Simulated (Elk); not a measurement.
**A series of single points on MoPt**

System: MoPt (P-6m2, 2 atoms in the cell).
Method: Kohn-Sham DFT of a periodic cell, PBEsol, APW+lo converged, no spin polarisation (Elk 11.2.3 (patched build)).

The 6 runs differ only in the geometry, by an even scaling of the cell at fixed fractional positions. The structure derives from a Materials Project entry.

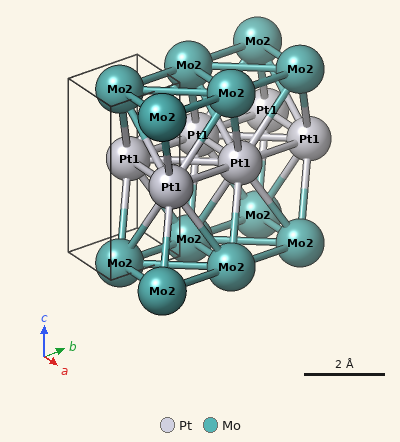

Figure 1. The structure of run 4 (ball-and-stick view of the cell of the calculation, repeated 2 × 3 × 1, seen slightly off an axis; atoms are numbered from 1 in the order of the input). An atom can appear more than once, as a periodic image.

**Input of run 4**
```
tasks
  0

xctype
  22

rgkmax
  10.0

gmaxvr
  20.0

lmaxapw
  10

lmaxo
  10

nrmtscf
  1.5

nxlo
  2

lorbcnd
  .true.

nempty
  8

epspot
  1e-06

epsengy
  1e-05

maxscl
  120

stype
  3

swidth
  0.001837466

tforce
  .true.

sppath
  './'

avec
  5.36712556131 0.00000000000 0.00000000000
  -2.68356278056 4.64806708116 0.00000000000
  0.00000000000 0.00000000000 8.61161345407

atoms
  2
  'Pt.in'
  1
  0.3333333333 0.6666666667 0.5000000000   0.000 0.000 0.000
  'Mo.in'
  1
  0.6666666667 0.3333333333 0.0000000000   0.000 0.000 0.000

ngridk
  11 11 6
```

Command:
```bash
OMP_NUM_THREADS=2 elk
```

Lattice vectors (Å) and fractional positions of run 4:
```
   2.840161    0.000000    0.000000
  -1.420080    2.459651    0.000000
   0.000000    0.000000    4.557070
Pt  0.333333  0.666667  0.500000
Mo  0.666667  0.333333  0.000000
```

Run 5 differs from it as follows:
```diff
-  5.36712556131 0.00000000000 0.00000000000
-  -2.68356278056 4.64806708116 0.00000000000
-  0.00000000000 0.00000000000 8.61161345407
+  5.40197800246 0.00000000000 0.00000000000
+  -2.70098900132 4.67825018064 0.00000000000
+  0.00000000000 0.00000000000 8.66753458879
```

**Results, with one run withheld**

```tsv
run	volume per atom (Å³)	free energy per atom, from the lowest run given (meV)
1	14.669	6.43
2	14.981	0.00
3	15.293	5.59
4	15.917	47.48
5	16.230	?
6	16.542	122.84
```

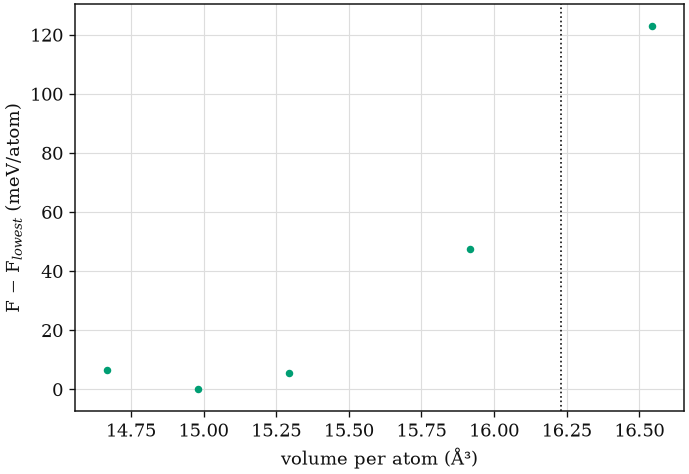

Figure 2. Free energy per atom of the runs given; the dotted line marks run 5.

What should run 5 give?

A cubic polynomial in V^(−2/3) (the Birch–Murnaghan form), fitted to the 5 runs given, misses them by at most 0.01 meV per atom. With x = V^(−2/3) − 0.16116 Å⁻², it reads F = 12.867 − 7624.4 x + 1.1178e+06 x² + 3.2843e+06 x³ (meV per atom). At run 5 it gives 81.54 meV per atom, and the run itself gives 81.46. The fit has its minimum at 14.985 Å³ per atom, where V d²F/dV² gives 296 GPa. Cell shape and fractional positions are held, so this is the stiffness under even scaling; the relaxed bulk modulus wasn't computed.

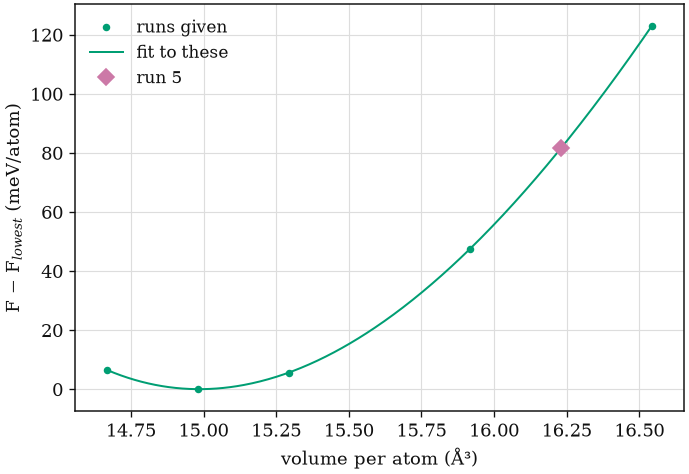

Figure 3. The fit and the withheld run.

**End of the output (run 5)**
```
[...]
 core                        :    76.00000000
 valence                     :    44.00000000
 interstitial                :    3.958504236
 muffin-tins (core leakage)
  species : 1 (Pt)
   atom 1                    :    76.49664238     (  0.7426495281E-03)
  species : 2 (Mo)
   atom 1                    :    39.54485339     (  0.1767385548E-05)
 total in muffin-tins        :    116.0414958
 total calculated charge     :    119.9992505
 total charge                :    120.0000000
 error                       :   0.7494987933E-03

┌──────────────────────────────┐
│ Self-consistent loop stopped │
└──────────────────────────────┘

Warning : core states of species 1 leak from the muffin-tin :   0.7426495281E-03

Wrote STATE.OUT

Warning : forces can be off the total's slope at a low rgkmax or by a GGA

Forces :
 species :    1 (Pt)
  atom :    1
   Hellmann-Feynman          :     0.00000000    0.00000000    0.00000000
   IBS                       :    -0.00000000   -0.00000000    0.00000000
   total force               :    -0.00000000   -0.00000000    0.00000000
   total magnitude           :     0.00000000
 species :    2 (Mo)
  atom :    1
   Hellmann-Feynman          :     0.00000000    0.00000000    0.00000000
   IBS                       :     0.00000000    0.00000000    0.00000000
   total force               :     0.00000000    0.00000000    0.00000000
   total magnitude           :     0.00000000
```

Warnings of the run: core states of species 1 leak from the muffin-tin; forces can be off the total's slope: 2 to 8 per cent in diamond at rgkmax 7 and under, 4e-4 Ha/bohr in iron by PBE: check them with a larger rgkmax. Spin–orbit coupling is left out, which matters for Pt.

Time and hardware: 6 timed runs behind this (PBEsol equation of state; inputs of 2 atoms) took 5.5 to 6.2 min of wall time each (median 5.8 min), on 2 threads of Arm Neoverse V1. The hosts were shared with other jobs, which can slow a run.
